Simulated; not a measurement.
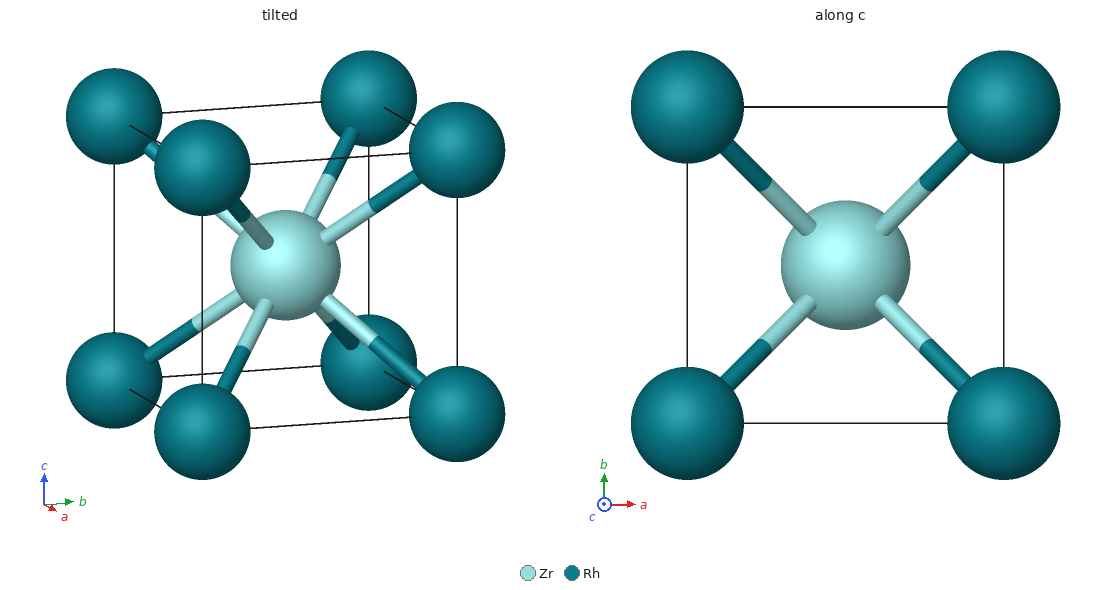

The image is a ball-and-stick drawing of a crystal, viewed slightly off an axis and along the c axis. Atoms at the boundary of the conventional unit cell (the box) are drawn once for each face, edge or corner they touch.

ZrRh, caesium chloride (CsCl, B2) type, space group Pm-3m (No. 221), a = 3.295 Å, b = 3.295 Å, c = 3.295 Å, α = 90.00°, β = 90.00°, γ = 90.00°. Provenance: a structure as deposited in the Crystallography Open Database. Earlier steps of the study may have refined or changed the cell and positions. It was run through an electronic-structure code as a DFT input.

This one geometry was computed with an electronic-structure code (DFT, plane waves, PAW) at four levels of theory: PBE, PBE with spin-orbit coupling, LDA and r2SCAN.

Which level gives the highest pressure at this volume, and what does that say about its equilibrium volume?

Answer. Highest: PBE (0.0 GPa) and PBE with spin-orbit coupling (0.0 GPa), which points to the largest equilibrium volume. Lowest, with the smallest volume: LDA (-10.3 GPa). Levels within 0.5 GPa of each other can't be told apart.

How does the band gap change with the level of theory?

Answer. All levels give a metal.

Collect the results in a table.

Answer.
| level | cutoff (eV) | k-mesh of the run's cell | gap (eV) | pressure (GPa) |
| --- | --- | --- | --- | --- |
| PBE | 420 | 14×14×14 | metal | 0.0 |
| PBE with spin-orbit coupling | 420 | 14×14×14 | metal | 0.0 |
| LDA | 420 | 14×14×14 | metal | -10.3 |
| r2SCAN | 500 | 14×14×14 | metal | -2.1 |

Gaps are taken on the k-mesh, the band path or extra points of each run.

Wall-clock times with 2 atoms in the input: LDA single point, 21 s; PBE single point, 21 s; r2SCAN single point, 40 s; PBE single point with spin-orbit coupling, 45 s. They ran on one thread of Arm Neoverse V1. Launch command: `dft run input.yaml --threads 1 --pin off --max-ram 2560MiB --backend cpu --events-out ev --progress --plain --runs-dir out`. This isn't a like-for-like benchmark. The hosts were shared, and the program was a development build.
